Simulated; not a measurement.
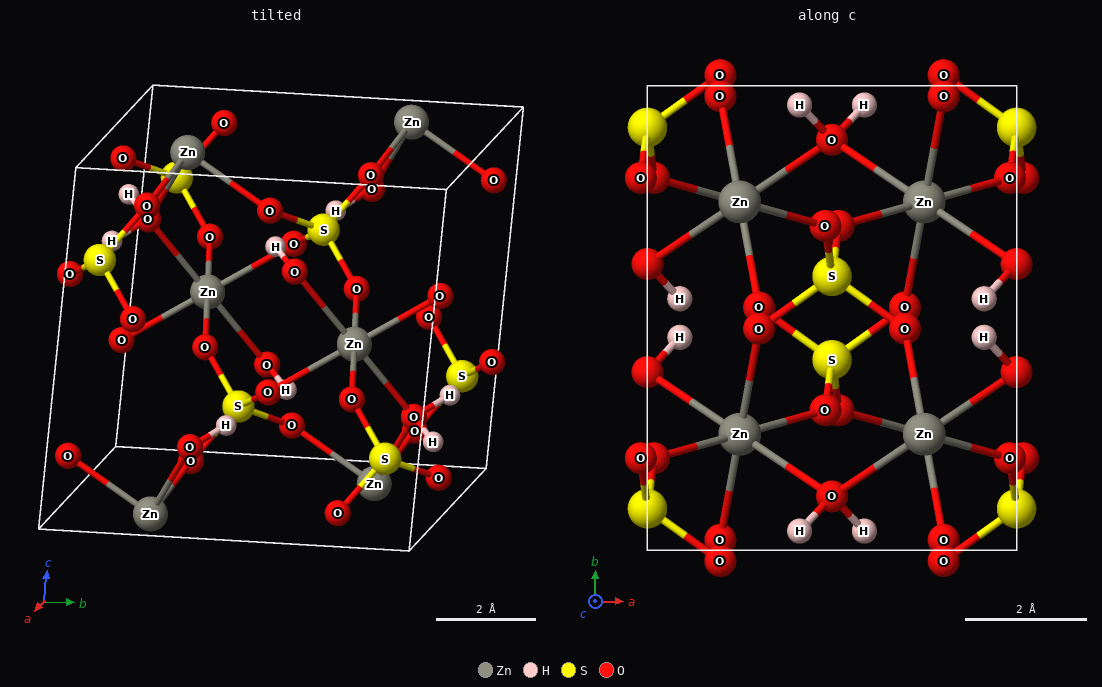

The structure above is drawn in ball-and-stick style and viewed slightly off an axis and along the c axis. The wireframe shows the conventional unit cell.

ZnH2SO5, space group C2/c (No. 15), a = 6.822 Å, b = 7.712 Å, c = 7.496 Å, α = 90.00°, β = 116.11°, γ = 90.00°. The cell started as a structure listed in the Materials Project. Earlier steps of the study, as a rule a relaxation of our own, may have changed the cell and positions, so they can lie some per cent off the listed ones. A calculation with the program used it as input.

This one geometry was computed with an electronic-structure code (DFT, plane waves, PAW) at four levels of theory: PBE, HSE06, PBE0 and r2SCAN. It was relaxed beforehand with r2SCAN.

**Which level gives the highest pressure at this volume, and what does that say about its equilibrium volume?**

Highest: PBE (6.2 GPa), which points to the largest equilibrium volume. Lowest, with the smallest volume: HSE06 (-0.2 GPa), PBE0 (-0.4 GPa) and r2SCAN (0.0 GPa). Levels within 0.5 GPa of each other can't be told apart.

**How does the band gap change with the level of theory?**

PBE: a gap of 4.61 eV, direct; r2SCAN: a gap of 5.25 eV, direct; HSE06: a gap of 6.63 eV, direct; PBE0: a gap of 7.39 eV, direct.

**Collect the results in a table.**

| level | cutoff (eV) | k-mesh of the run's cell | gap (eV) | pressure (GPa) |
| --- | --- | --- | --- | --- |
| PBE | 420 | 6×6×4 | 4.61 | 6.2 |
| HSE06 | 420 | 4×4×2 | 6.63 | -0.2 |
| PBE0 | 420 | 4×4×2 | 7.39 | -0.4 |
| r2SCAN | 500 | 6×6×4 | 5.25 | 0.0 |

Gaps are taken on the k-mesh or band path of each run.

Wall times with 18 atoms in the input: r2SCAN single point, 4 s; PBE band structure, 7.5 s; HSE06 single point, 31 s; PBE0 single point, 53 s. They ran on one NVIDIA H100 GPU, with 4 threads of AMD EPYC 7R13 (Zen 3). Each time covers all that its run computed. The hosts were shared with other jobs. The program was a development build.
